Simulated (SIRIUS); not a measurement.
# MgTe (Fm-3m) in SIRIUS: reference runs, part 3 of 3

SIRIUS 7.12.0. The steps go on from the part before.

## Step 6: Equation of state, PBEsol, 26.79 Å³/atom (volume scaled by 1.02)

File sirius.json:

```json
{
  "control": {
    "processing_unit": "cpu",
    "std_evp_solver_name": "lapack",
    "gen_evp_solver_name": "lapack",
    "verbosity": 2,
    "print_forces": false,
    "ortho_rf": true,
    "use_second_variation": true,
    "rmt_max": 3.0,
    "num_bands_to_print": 24,
    "save_wf": true
  },
  "parameters": {
    "electronic_structure_method": "full_potential_lapwlo",
    "xc_functionals": ["XC_GGA_X_PBE_SOL", "XC_GGA_C_PBE_SOL"],
    "core_relativity": "dirac",
    "valence_relativity": "iora",
    "num_fv_states": 24,
    "smearing": "fermi_dirac",
    "smearing_width": 0.0018374661,
    "pw_cutoff": 20,
    "gk_cutoff": 3.41,
    "lmax_apw": 10,
    "lmax_rho": 8,
    "lmax_pot": 8,
    "num_mag_dims": 0,
    "auto_rmt": 0,
    "ngridk": [8, 8, 8],
    "shiftk": [0, 0, 0],
    "num_dft_iter": 80,
    "energy_tol": 1e-07,
    "density_tol": 1e-05,
    "use_symmetry": true
  },
  "settings": {"tol_ne": 1e-10},
  "iterative_solver": {"type": "exact"},
  "mixer": {"type": "anderson", "beta": 0.5, "max_history": 8},
  "unit_cell": {
    "lattice_vectors": [[0.0, 5.6542127449, 5.6542127449], [5.6542127449, 0.0, 5.6542127449], [5.6542127449, 5.6542127449, 0.0]],
    "atom_types": ["Mg", "Te"],
    "atom_files": {"Mg": "Mg.json", "Te": "Te.json"},
    "atoms": {"Mg": [[0.0, 0.0, 0.0]], "Te": [[0.5, 0.5, 0.5]]}
  }
}
```

File Mg.json:

```json
{
  "name": "magnesium",
  "symbol": "Mg",
  "number": 12,
  "mass": 24.305,
  "rmin": 1e-06,
  "rmt": 2.29,
  "nrmt": 800,
  "rinf": 17.32,
  "core": "1s",
  "valence": [
    {"basis": [{"enu": -0.04, "dme": 0, "n": 0, "auto": 0}, {"enu": -0.04, "dme": 1, "n": 0, "auto": 0}]},
    {"l": 0, "n": 1, "basis": [{"enu": 0.06, "dme": 0, "n": 0, "auto": 0}]},
    {"l": 1, "n": 2, "basis": [{"enu": 0.06, "dme": 0, "n": 0, "auto": 0}]},
    {"l": 2, "n": 3, "basis": [{"enu": 0.06, "dme": 0, "n": 0, "auto": 0}]},
    {"l": 3, "n": 4, "basis": [{"enu": 0.06, "dme": 0, "n": 0, "auto": 0}]}
  ],
  "lo": [
    {"l": 0, "basis": [{"enu": 0.06, "dme": 0, "n": 0, "auto": 0}, {"enu": 0.06, "dme": 1, "n": 0, "auto": 0}]},
    {
      "l": 0,
      "basis": [{"enu": -2.6761, "dme": 0, "n": 2, "auto": 1}, {"enu": -2.6761, "dme": 1, "n": 2, "auto": 1}]
    },
    {
      "l": 0,
      "basis": [{"enu": -2.6761, "dme": 1, "n": 2, "auto": 1}, {"enu": 0.06, "dme": 0, "n": 0, "auto": 0}]
    },
    {"l": 0, "basis": [{"enu": 0.06, "dme": 0, "n": 0, "auto": 0}, {"enu": 3.111, "dme": 0, "n": 0, "auto": 0}]},
    {"l": 1, "basis": [{"enu": 0.06, "dme": 0, "n": 0, "auto": 0}, {"enu": 0.06, "dme": 1, "n": 0, "auto": 0}]},
    {
      "l": 1,
      "basis": [{"enu": -1.4816, "dme": 0, "n": 2, "auto": 1}, {"enu": -1.4816, "dme": 1, "n": 2, "auto": 1}]
    },
    {
      "l": 1,
      "basis": [{"enu": -1.4816, "dme": 1, "n": 2, "auto": 1}, {"enu": 0.06, "dme": 0, "n": 0, "auto": 0}]
    },
    {"l": 1, "basis": [{"enu": 0.06, "dme": 0, "n": 0, "auto": 0}, {"enu": 3.5687, "dme": 0, "n": 0, "auto": 0}]},
    {"l": 2, "basis": [{"enu": 0.06, "dme": 0, "n": 0, "auto": 0}, {"enu": 0.06, "dme": 1, "n": 0, "auto": 0}]},
    {"l": 2, "basis": [{"enu": 0.06, "dme": 1, "n": 0, "auto": 0}, {"enu": 0.06, "dme": 2, "n": 0, "auto": 0}]},
    {"l": 2, "basis": [{"enu": 0.06, "dme": 0, "n": 0, "auto": 0}, {"enu": 3.0348, "dme": 0, "n": 0, "auto": 0}]},
    {"l": 3, "basis": [{"enu": 0.06, "dme": 0, "n": 0, "auto": 0}, {"enu": 0.06, "dme": 1, "n": 0, "auto": 0}]}
  ],
  "free_atom": [... radial grid and density of the free atom, the start of the SCF ...]
}
```

File Te.json:

```json
{
  "name": "tellurium",
  "symbol": "Te",
  "number": 52,
  "mass": 127.6,
  "rmin": 1e-06,
  "rmt": 2.54,
  "nrmt": 800,
  "rinf": 14.28,
  "core": "1s2s2p3s3p3d",
  "valence": [
    {"basis": [{"enu": -0.04, "dme": 0, "n": 0, "auto": 0}, {"enu": -0.04, "dme": 1, "n": 0, "auto": 0}]},
    {"l": 0, "n": 1, "basis": [{"enu": -0.0591, "dme": 0, "n": 0, "auto": 0}]},
    {"l": 1, "n": 2, "basis": [{"enu": 0.06, "dme": 0, "n": 0, "auto": 0}]},
    {"l": 2, "n": 3, "basis": [{"enu": 0.06, "dme": 0, "n": 0, "auto": 0}]},
    {"l": 3, "n": 4, "basis": [{"enu": 0.06, "dme": 0, "n": 0, "auto": 0}]}
  ],
  "lo": [
    {
      "l": 0,
      "basis": [{"enu": -0.0591, "dme": 0, "n": 0, "auto": 0}, {"enu": -0.0591, "dme": 1, "n": 0, "auto": 0}]
    },
    {
      "l": 0,
      "basis": [{"enu": -5.7239, "dme": 0, "n": 4, "auto": 1}, {"enu": -5.7239, "dme": 1, "n": 4, "auto": 1}]
    },
    {
      "l": 0,
      "basis": [{"enu": -5.7239, "dme": 1, "n": 4, "auto": 1}, {"enu": -0.0591, "dme": 0, "n": 0, "auto": 0}]
    },
    {
      "l": 0,
      "basis": [{"enu": -0.0591, "dme": 0, "n": 0, "auto": 0}, {"enu": 2.4209, "dme": 0, "n": 0, "auto": 0}]
    },
    {"l": 1, "basis": [{"enu": 0.06, "dme": 0, "n": 0, "auto": 0}, {"enu": 0.06, "dme": 1, "n": 0, "auto": 0}]},
    {
      "l": 1,
      "basis": [{"enu": -3.906, "dme": 0, "n": 4, "auto": 1}, {"enu": -3.906, "dme": 1, "n": 4, "auto": 1}]
    },
    {"l": 1, "basis": [{"enu": -3.906, "dme": 1, "n": 4, "auto": 1}, {"enu": 0.06, "dme": 0, "n": 0, "auto": 0}]},
    {"l": 1, "basis": [{"enu": 0.06, "dme": 0, "n": 0, "auto": 0}, {"enu": 2.912, "dme": 0, "n": 0, "auto": 0}]},
    {"l": 2, "basis": [{"enu": 0.06, "dme": 0, "n": 0, "auto": 0}, {"enu": 0.06, "dme": 1, "n": 0, "auto": 0}]},
    {
      "l": 2,
      "basis": [{"enu": -1.2502, "dme": 0, "n": 4, "auto": 1}, {"enu": -1.2502, "dme": 1, "n": 4, "auto": 1}]
    },
    {
      "l": 2,
      "basis": [{"enu": -1.2502, "dme": 1, "n": 4, "auto": 1}, {"enu": 0.06, "dme": 0, "n": 0, "auto": 0}]
    },
    {"l": 2, "basis": [{"enu": 0.06, "dme": 0, "n": 0, "auto": 0}, {"enu": 3.284, "dme": 0, "n": 0, "auto": 0}]},
    {"l": 3, "basis": [{"enu": 0.06, "dme": 0, "n": 0, "auto": 0}, {"enu": 0.06, "dme": 1, "n": 0, "auto": 0}]},
    {"l": 3, "basis": [{"enu": 0.06, "dme": 0, "n": 0, "auto": 0}, {"enu": 2.757, "dme": 0, "n": 0, "auto": 0}]}
  ],
  "free_atom": [... radial grid and density of the free atom, the start of the SCF ...]
}
```

File sirius_start.json:

```json
{
  "control": {
    "processing_unit": "cpu",
    "std_evp_solver_name": "lapack",
    "gen_evp_solver_name": "lapack",
    "verbosity": 1,
    "print_forces": false,
    "ortho_rf": true,
    "use_second_variation": true,
    "rmt_max": 3.0,
    "num_bands_to_print": 24,
    "save_wf": false
  },
  "parameters": {
    "electronic_structure_method": "full_potential_lapwlo",
    "xc_functionals": ["XC_LDA_X", "XC_LDA_C_PW"],
    "core_relativity": "dirac",
    "valence_relativity": "iora",
    "num_fv_states": 24,
    "smearing": "fermi_dirac",
    "smearing_width": 0.0055123983,
    "pw_cutoff": 20,
    "gk_cutoff": 2.72,
    "lmax_apw": 10,
    "lmax_rho": 8,
    "lmax_pot": 8,
    "num_mag_dims": 0,
    "auto_rmt": 0,
    "ngridk": [3, 3, 3],
    "shiftk": [0, 0, 0],
    "num_dft_iter": 30,
    "energy_tol": 0.01,
    "density_tol": 0.05,
    "use_symmetry": true
  },
  "settings": {"tol_ne": 1e-10},
  "iterative_solver": {"type": "exact"},
  "mixer": {"type": "anderson", "beta": 0.5, "max_history": 8},
  "unit_cell": {
    "lattice_vectors": [[0.0, 5.6542127449, 5.6542127449], [5.6542127449, 0.0, 5.6542127449], [5.6542127449, 5.6542127449, 0.0]],
    "atom_types": ["Mg", "Te"],
    "atom_files": {"Mg": "Mg.json", "Te": "Te.json"},
    "atoms": {"Mg": [[0.0, 0.0, 0.0]], "Te": [[0.5, 0.5, 0.5]]}
  }
}
```

Potentials or basis: all-electron FP-LAPW, apw+lo standard.

Command:

```sh
$ OMP_NUM_THREADS=1 sirius.scf --input=sirius_start.json --output=start.json
$ OMP_NUM_THREADS=1 sirius.scf --input=sirius.json --output=output.json --task=1
```

Run time: 55 s. Hardware: 1 thread of Arm Neoverse V1, shared host; peak memory 0.47 GiB.

Results (log left out):

| Item | Value |
| --- | --- |
| Free energy | -190314.2235 eV |
| Band gap on the k mesh | 0.43 eV, indirect (least direct gap 2.00 eV) |
| All electrons inside the program's atomic spheres | Te 49.89; Mg 10.46 (radii Mg 2.29, Te 2.54 bohr) |

Caveat: spin-orbit coupling is left out, which moves the levels of the heavy elements.

## Step 7: Equation of state, PBEsol, 27.31 Å³/atom (volume scaled by 1.04)

Changes to sirius.json since step 6:

```diff
@@ -39,3 +39,3 @@
   "unit_cell": {
-    "lattice_vectors": [[0.0, 5.6542127449, 5.6542127449], [5.6542127449, 0.0, 5.6542127449], [5.6542127449, 5.6542127449, 0.0]],
+    "lattice_vectors": [[0.0, 5.6909294409, 5.6909294409], [5.6909294409, 0.0, 5.6909294409], [5.6909294409, 5.6909294409, 0.0]],
     "atom_types": ["Mg", "Te"],
```

Mg.json is that of step 6.

Te.json is that of step 6.

Changes to sirius_start.json since step 6:

```diff
@@ -39,3 +39,3 @@
   "unit_cell": {
-    "lattice_vectors": [[0.0, 5.6542127449, 5.6542127449], [5.6542127449, 0.0, 5.6542127449], [5.6542127449, 5.6542127449, 0.0]],
+    "lattice_vectors": [[0.0, 5.6909294409, 5.6909294409], [5.6909294409, 0.0, 5.6909294409], [5.6909294409, 5.6909294409, 0.0]],
     "atom_types": ["Mg", "Te"],
```

Command:

```sh
$ OMP_NUM_THREADS=1 sirius.scf --input=sirius_start.json --output=start.json
$ OMP_NUM_THREADS=1 sirius.scf --input=sirius.json --output=output.json --task=1
```

Run time: 56 s. Hardware: 1 thread of Arm Neoverse V1, shared host; peak memory 0.47 GiB.

The run converged. Its results:

* Free energy: -190314.2090 eV
* Band gap on the k mesh: 0.42 eV, indirect (least direct gap 1.88 eV)
* All electrons inside the program's atomic spheres: Te 49.88; Mg 10.45 (radii Mg 2.29, Te 2.54 bohr)

Caveat: spin-orbit coupling is left out, which moves the levels of the heavy elements.

## Step 8: Equation of state, PBEsol, 27.84 Å³/atom (volume scaled by 1.06)

Changes to sirius.json since step 7:

```diff
@@ -39,3 +39,3 @@
   "unit_cell": {
-    "lattice_vectors": [[0.0, 5.6909294409, 5.6909294409], [5.6909294409, 0.0, 5.6909294409], [5.6909294409, 5.6909294409, 0.0]],
+    "lattice_vectors": [[0.0, 5.7271783765, 5.7271783765], [5.7271783765, 0.0, 5.7271783765], [5.7271783765, 5.7271783765, 0.0]],
     "atom_types": ["Mg", "Te"],
```

File Mg.json:

```json
{
  "name": "magnesium",
  "symbol": "Mg",
  "number": 12,
  "mass": 24.305,
  "rmin": 1e-06,
  "rmt": 2.29,
  "nrmt": 800,
  "rinf": 17.32,
  "core": "1s",
  "valence": [
    {"basis": [{"enu": -0.05, "dme": 0, "n": 0, "auto": 0}, {"enu": -0.05, "dme": 1, "n": 0, "auto": 0}]},
    {"l": 0, "n": 1, "basis": [{"enu": 0.05, "dme": 0, "n": 0, "auto": 0}]},
    {"l": 1, "n": 2, "basis": [{"enu": 0.05, "dme": 0, "n": 0, "auto": 0}]},
    {"l": 2, "n": 3, "basis": [{"enu": 0.05, "dme": 0, "n": 0, "auto": 0}]},
    {"l": 3, "n": 4, "basis": [{"enu": 0.05, "dme": 0, "n": 0, "auto": 0}]}
  ],
  "lo": [
    {"l": 0, "basis": [{"enu": 0.05, "dme": 0, "n": 0, "auto": 0}, {"enu": 0.05, "dme": 1, "n": 0, "auto": 0}]},
    {
      "l": 0,
      "basis": [{"enu": -2.6861, "dme": 0, "n": 2, "auto": 1}, {"enu": -2.6861, "dme": 1, "n": 2, "auto": 1}]
    },
    {
      "l": 0,
      "basis": [{"enu": -2.6861, "dme": 1, "n": 2, "auto": 1}, {"enu": 0.05, "dme": 0, "n": 0, "auto": 0}]
    },
    {"l": 0, "basis": [{"enu": 0.05, "dme": 0, "n": 0, "auto": 0}, {"enu": 3.101, "dme": 0, "n": 0, "auto": 0}]},
    {"l": 1, "basis": [{"enu": 0.05, "dme": 0, "n": 0, "auto": 0}, {"enu": 0.05, "dme": 1, "n": 0, "auto": 0}]},
    {
      "l": 1,
      "basis": [{"enu": -1.4916, "dme": 0, "n": 2, "auto": 1}, {"enu": -1.4916, "dme": 1, "n": 2, "auto": 1}]
    },
    {
      "l": 1,
      "basis": [{"enu": -1.4916, "dme": 1, "n": 2, "auto": 1}, {"enu": 0.05, "dme": 0, "n": 0, "auto": 0}]
    },
    {"l": 1, "basis": [{"enu": 0.05, "dme": 0, "n": 0, "auto": 0}, {"enu": 3.5587, "dme": 0, "n": 0, "auto": 0}]},
    {"l": 2, "basis": [{"enu": 0.05, "dme": 0, "n": 0, "auto": 0}, {"enu": 0.05, "dme": 1, "n": 0, "auto": 0}]},
    {"l": 2, "basis": [{"enu": 0.05, "dme": 1, "n": 0, "auto": 0}, {"enu": 0.05, "dme": 2, "n": 0, "auto": 0}]},
    {"l": 2, "basis": [{"enu": 0.05, "dme": 0, "n": 0, "auto": 0}, {"enu": 3.0248, "dme": 0, "n": 0, "auto": 0}]},
    {"l": 3, "basis": [{"enu": 0.05, "dme": 0, "n": 0, "auto": 0}, {"enu": 0.05, "dme": 1, "n": 0, "auto": 0}]}
  ],
  "free_atom": [... radial grid and density of the free atom, the start of the SCF ...]
}
```

File Te.json:

```json
{
  "name": "tellurium",
  "symbol": "Te",
  "number": 52,
  "mass": 127.6,
  "rmin": 1e-06,
  "rmt": 2.54,
  "nrmt": 800,
  "rinf": 14.28,
  "core": "1s2s2p3s3p3d",
  "valence": [
    {"basis": [{"enu": -0.05, "dme": 0, "n": 0, "auto": 0}, {"enu": -0.05, "dme": 1, "n": 0, "auto": 0}]},
    {"l": 0, "n": 1, "basis": [{"enu": -0.0691, "dme": 0, "n": 0, "auto": 0}]},
    {"l": 1, "n": 2, "basis": [{"enu": 0.05, "dme": 0, "n": 0, "auto": 0}]},
    {"l": 2, "n": 3, "basis": [{"enu": 0.05, "dme": 0, "n": 0, "auto": 0}]},
    {"l": 3, "n": 4, "basis": [{"enu": 0.05, "dme": 0, "n": 0, "auto": 0}]}
  ],
  "lo": [
    {
      "l": 0,
      "basis": [{"enu": -0.0691, "dme": 0, "n": 0, "auto": 0}, {"enu": -0.0691, "dme": 1, "n": 0, "auto": 0}]
    },
    {
      "l": 0,
      "basis": [{"enu": -5.7339, "dme": 0, "n": 4, "auto": 1}, {"enu": -5.7339, "dme": 1, "n": 4, "auto": 1}]
    },
    {
      "l": 0,
      "basis": [{"enu": -5.7339, "dme": 1, "n": 4, "auto": 1}, {"enu": -0.0691, "dme": 0, "n": 0, "auto": 0}]
    },
    {
      "l": 0,
      "basis": [{"enu": -0.0691, "dme": 0, "n": 0, "auto": 0}, {"enu": 2.4109, "dme": 0, "n": 0, "auto": 0}]
    },
    {"l": 1, "basis": [{"enu": 0.05, "dme": 0, "n": 0, "auto": 0}, {"enu": 0.05, "dme": 1, "n": 0, "auto": 0}]},
    {
      "l": 1,
      "basis": [{"enu": -3.916, "dme": 0, "n": 4, "auto": 1}, {"enu": -3.916, "dme": 1, "n": 4, "auto": 1}]
    },
    {"l": 1, "basis": [{"enu": -3.916, "dme": 1, "n": 4, "auto": 1}, {"enu": 0.05, "dme": 0, "n": 0, "auto": 0}]},
    {"l": 1, "basis": [{"enu": 0.05, "dme": 0, "n": 0, "auto": 0}, {"enu": 2.902, "dme": 0, "n": 0, "auto": 0}]},
    {"l": 2, "basis": [{"enu": 0.05, "dme": 0, "n": 0, "auto": 0}, {"enu": 0.05, "dme": 1, "n": 0, "auto": 0}]},
    {
      "l": 2,
      "basis": [{"enu": -1.2602, "dme": 0, "n": 4, "auto": 1}, {"enu": -1.2602, "dme": 1, "n": 4, "auto": 1}]
    },
    {
      "l": 2,
      "basis": [{"enu": -1.2602, "dme": 1, "n": 4, "auto": 1}, {"enu": 0.05, "dme": 0, "n": 0, "auto": 0}]
    },
    {"l": 2, "basis": [{"enu": 0.05, "dme": 0, "n": 0, "auto": 0}, {"enu": 3.274, "dme": 0, "n": 0, "auto": 0}]},
    {"l": 3, "basis": [{"enu": 0.05, "dme": 0, "n": 0, "auto": 0}, {"enu": 0.05, "dme": 1, "n": 0, "auto": 0}]},
    {"l": 3, "basis": [{"enu": 0.05, "dme": 0, "n": 0, "auto": 0}, {"enu": 2.747, "dme": 0, "n": 0, "auto": 0}]}
  ],
  "free_atom": [... radial grid and density of the free atom, the start of the SCF ...]
}
```

Changes to sirius_start.json since step 7:

```diff
@@ -39,3 +39,3 @@
   "unit_cell": {
-    "lattice_vectors": [[0.0, 5.6909294409, 5.6909294409], [5.6909294409, 0.0, 5.6909294409], [5.6909294409, 5.6909294409, 0.0]],
+    "lattice_vectors": [[0.0, 5.7271783765, 5.7271783765], [5.7271783765, 0.0, 5.7271783765], [5.7271783765, 5.7271783765, 0.0]],
     "atom_types": ["Mg", "Te"],
```

Command:

```sh
$ OMP_NUM_THREADS=1 sirius.scf --input=sirius_start.json --output=start.json
$ OMP_NUM_THREADS=1 sirius.scf --input=sirius.json --output=output.json --task=1
```

Wall time 57 s (1 thread of Arm Neoverse V1, shared host); peak memory 0.48 GiB.

The run converged. Its results:

| Item | Value |
| --- | --- |
| Free energy | -190314.1892 eV |
| Band gap on the k mesh | 0.41 eV, indirect (least direct gap 1.77 eV) |
| All electrons inside the program's atomic spheres | Te 49.87; Mg 10.44 (radii Mg 2.29, Te 2.54 bohr) |

Caveat: spin-orbit coupling is left out, which moves the levels of the heavy elements.

## Step 9: Equation of state, PBEsol

Potentials or basis: all-electron FP-LAPW, apw+lo standard.

This step only gathers the single runs of the series.

What came out:

```
Equilibrium volume                      : 25.74 Å³/atom
Bulk modulus                            : 50 GPa
Pressure derivative of the bulk modulus : 4.3 (rough: it moves with the points fitted)
```

Energy against volume, from the lowest point:
| volume (Å³/atom) | energy (meV/atom) |
| --- | --- |
| 24.686 | 7.30 |
| 25.211 | 1.94 |
| 25.736 | 0.00 |
| 26.262 | 1.60 |
| 26.787 | 6.49 |
| 27.312 | 13.75 |
| 27.837 | 23.61 |

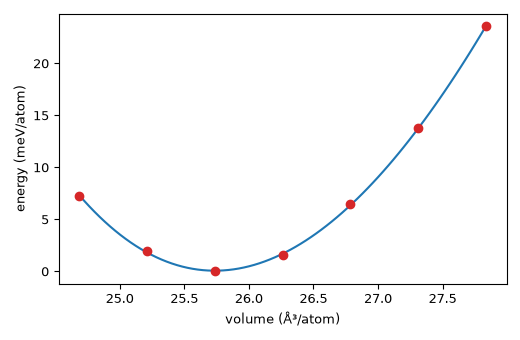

The points and the Birch-Murnaghan fit.

The run has no spin-orbit coupling, so splittings on Te are missing.
